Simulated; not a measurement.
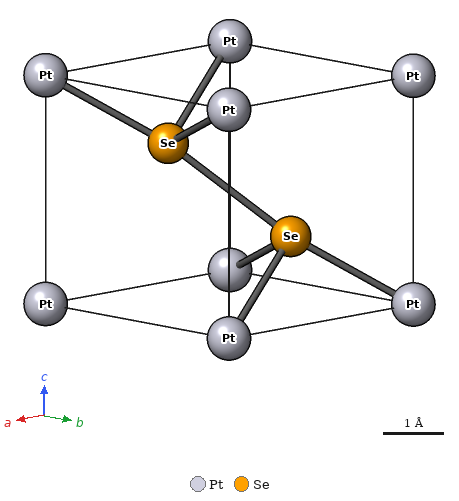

Normal modes of crystalline PtSe₂ relaxed at 40 GPa, at the zone centre. The picture is a ball-and-stick view of the cell of the calculation, seen from a free direction.

All numbers below come from an electronic-structure code, DFT LDA, scalar-relativistic, plane waves, PAW. (plane-wave cutoff 420 eV; k-point mesh 12 × 12 × 8; occupations fermi dirac; smearing width 0.15 eV; target pressure 40 GPa; no spin polarisation)

The frequencies depend somewhat on the k-mesh and the smearing.

Question: List the optical modes.

Answer: The calculation's cell holds 3 atoms, so there are 6 optical modes, in 4 levels. The optical modes span E_g + A₂u + E_u + A₁g. No level is unstable.

```json
{"level": "1", "symmetry": "E_g", "frequency (cm⁻¹)": "214", "activity": "Raman-active"}
{"level": "2", "symmetry": "A₂u", "frequency (cm⁻¹)": "261", "activity": "infrared-active"}
{"level": "3", "symmetry": "E_u", "frequency (cm⁻¹)": "281", "activity": "infrared-active"}
{"level": "4", "symmetry": "A₁g", "frequency (cm⁻¹)": "296", "activity": "Raman-active"}
```

In this calculation the crystal has no gap, so free carriers would screen its infrared response.

The modes drawn as arrows (one member of each degenerate set):

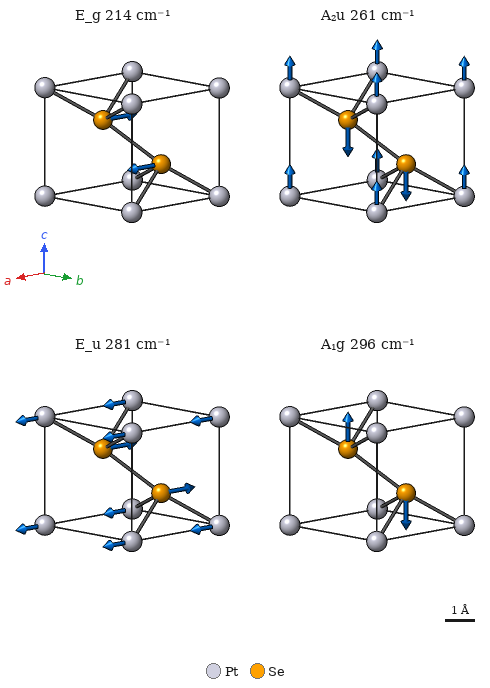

Cost: the LDA phonon run behind this took 2.6 min of wall time on one thread of Intel Xeon at 2.7 GHz, with a peak memory of 1.6 GiB. Command: `dft run input.yaml --threads 1 --pin off --max-ram 3072MiB --backend cpu --events-out ev --progress --plain --runs-dir out`. The host was shared, and the program was a development build.
